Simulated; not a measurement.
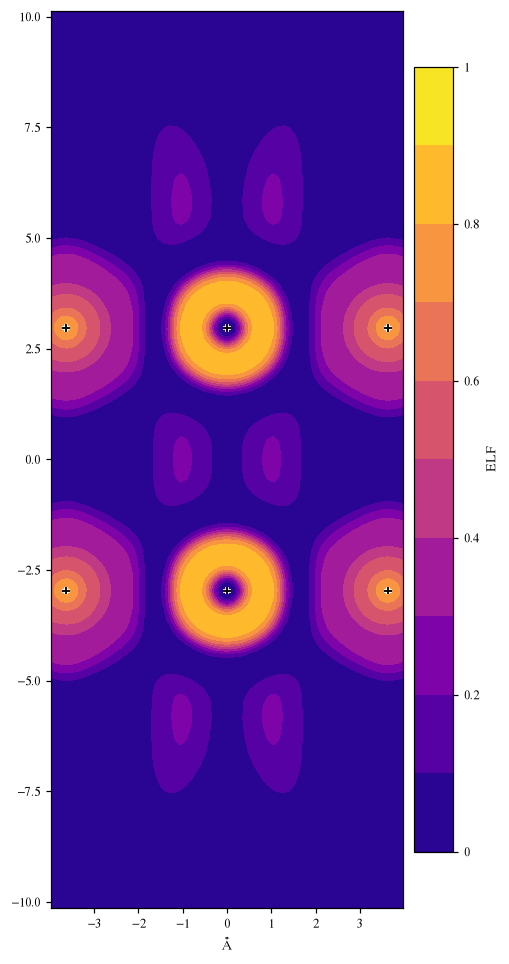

The ELF on a plane through atoms (crosses mark nuclei in the plane).

Method: DFT PBE, scalar-relativistic, plane waves, PAW.

Candidates:
A. RbAu (slab), a = 4.20 Å, b = 5.93 Å, c = 26.87 Å, α = 90.00°, β = 90.00°, γ = 90.00°. Changed on purpose from its base cell (repeats removed: -1).
B. Ir (slab), a = 2.74 Å, b = 2.74 Å, c = 28.55 Å, α = 90.00°, β = 90.00°, γ = 90.00°. Changed on purpose from its base cell (repeats removed: -2); not relaxed (largest force 1.0 eV/Å); computed without spin polarisation.

Question: Which system is this?

Answer: Candidate A: RbAu on the (11̄0) plane of the calculation cell, a cut from vacuum to vacuum, which holds Rb and Au. Rb–Au (3.63 Å): the ELF is about 0.05 at the midpoint: no shared electron pair shows on this line.

Of two timed runs behind this (PBE single point; inputs of 8 to 10 atoms), the shorter took 36 s of wall time and the longer 61 s, on 2 threads of Arm Neoverse V1 or Arm Neoverse V2. The hosts were shared, so the times are rough. The program was a development build.
